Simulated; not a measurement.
Cell and atoms:

```cif
data_structure
_symmetry_space_group_name_H-M 'P 1'
_symmetry_Int_Tables_number 1
_cell_length_a 4.1035
_cell_length_b 6.3819
_cell_length_c 6.3990
_cell_angle_alpha 102.040
_cell_angle_beta 108.624
_cell_angle_gamma 108.749
_cell_volume 141.04
loop_
_atom_site_label
_atom_site_type_symbol
_atom_site_fract_x
_atom_site_fract_y
_atom_site_fract_z
_atom_site_occupancy
Al1 Al 0.00000 0.50000 0.50000 1
Al2 Al 0.30527 0.46078 0.14963 1
Al3 Al 0.69473 0.53922 0.85037 1
Al4 Al 0.61650 0.99476 0.23831 1
Al5 Al 0.38350 0.00524 0.76169 1
Cu1 Cu 0.00000 0.00000 0.00000 1
Cu2 Cu 0.98276 0.24098 0.72478 1
Cu3 Cu 0.01724 0.75902 0.27522 1
Cu4 Cu 0.66290 0.77195 0.55386 1
Cu5 Cu 0.33710 0.22805 0.44614 1
```

Q: Work out the structure from the coordinates.

A: It has the composition AlCu. One cell contains 5 Al, 5 Cu, 10 atoms in all.

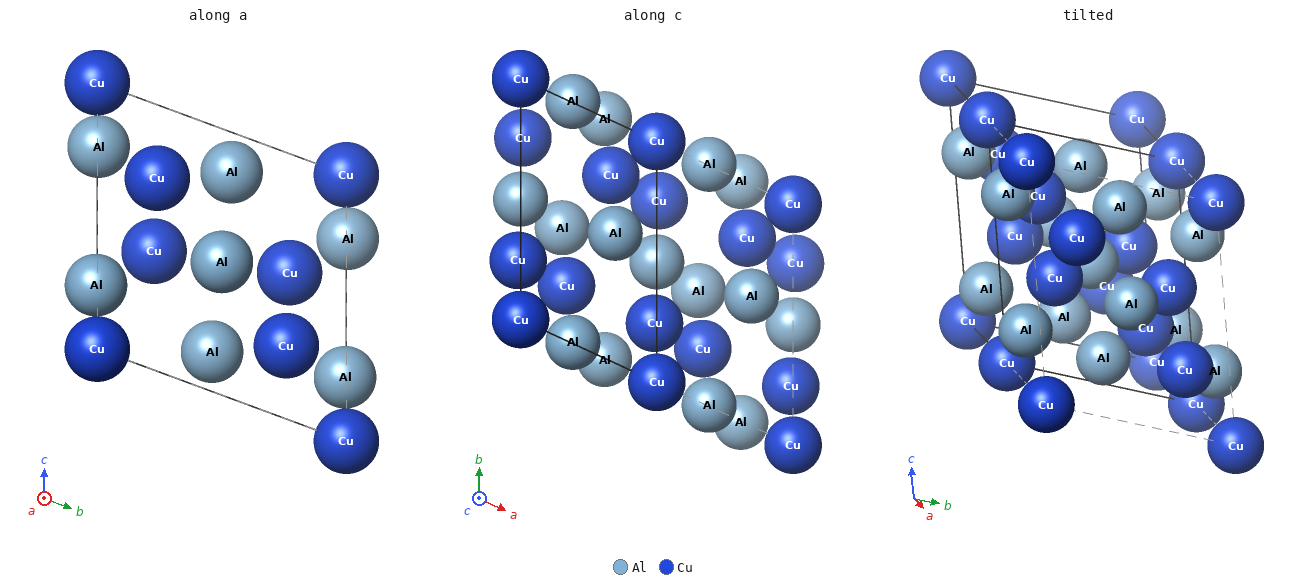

This spheres-only model is shown along the a axis, along the c axis and slightly off an axis. The drawing covers 2×1×1 cells, and the solid lines enclose one unit cell.

The structure comes from a structure listed in the Materials Project. Earlier steps of the study, as a rule a relaxation of our own, may have changed the cell and positions, so they can lie some per cent off the listed ones. It was run through an electronic-structure code as a DFT input.

The PBE single point behind this (10 atoms in its input) took 46 s of wall time on 2 threads of Arm Neoverse V2, with a peak memory of 1.2 GiB. Command: `dft run input.yaml --threads 2 --pin off --max-ram 5120MiB --backend cpu --events-out ev --progress --plain --runs-dir out`. The host was shared, so the time is rough. The program was a development build.
